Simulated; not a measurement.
BaTe

Input

```
crystal:
  lattice:
    - [0.0, 3.5615736498, 3.5615736498]
    - [3.5615736498, 0.0, 3.5615736498]
    - [3.5615736498, 3.5615736498, 0.0]
  atoms:
    - { symbol: Ba, position: [0.0, 0.0, 0.0] }
    - { symbol: Te, position: [0.5, 0.5, 0.5] }
basis:
  ecutwfc: 420
kpoints:
  mp_grid: { grid: [8, 8, 8] }
hamiltonian:
  xc: pbe
scf:
  occupations: { method: gaussian, width: 0.05 }
output:
  forces: true
  stress: true
  eigenvalues: true
  write_density: true
  write_potential: true
  elf: true
  volumetric_format: npy
```

Launched as:

```sh
dft run input.yaml --threads 1 --pin off --max-ram 2048MiB --backend cpu --events-out ev --progress --plain --runs-dir out
```

Below, planes, directions and counts refer to the conventional cell (a = 7.12 Å, b = 7.12 Å, c = 7.12 Å, α = 90.00°, β = 90.00°, γ = 90.00°).

Space group Fm-3m; changed on purpose from its base cell (mode 5 frozen in at +0.000 Å, equal normal strain along x, y and z +0.0083).

Level of theory: DFT PBE, scalar-relativistic, plane waves, PAW.

> What will maps of the valence pseudo-density and electron localisation function show?

Ba–Te (3.56 Å): the density is about 0.12 e/Å³ at the midpoint; the ELF peaks at about 0.75 in the valence shell of Te, 1.3 Å from its nucleus, and drops to about 0.10 between the two atoms; no shared electron pair shows on this line.

> Does the calculation give a band gap?

It is gapped, with a Kohn–Sham gap of 1.7 eV at the computed k-points (the band edges may lie off the mesh, which would make the gap smaller).

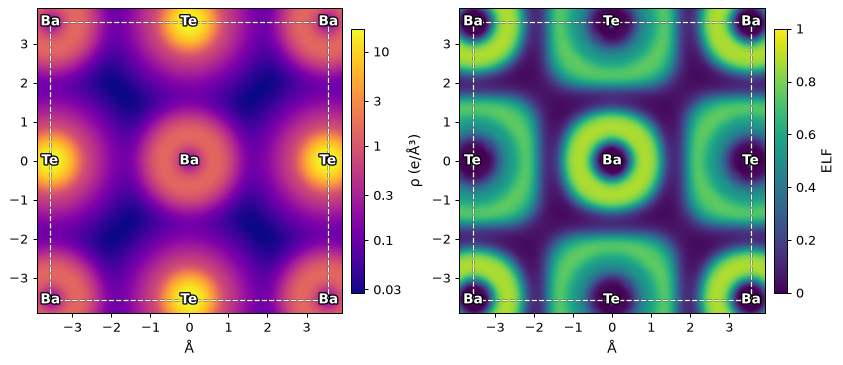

Computed valence pseudo-density and electron localisation function on the (001) plane of the conventional cell, in this order. 

Core electrons are frozen (PAW), and the valence fields are smoothed inside the atomic spheres.

Run time: the PBE single point behind this (2 atoms in its input) took 3.2 s of wall time on one thread of Arm Neoverse V2. The host was shared with other jobs. The program was a development build.
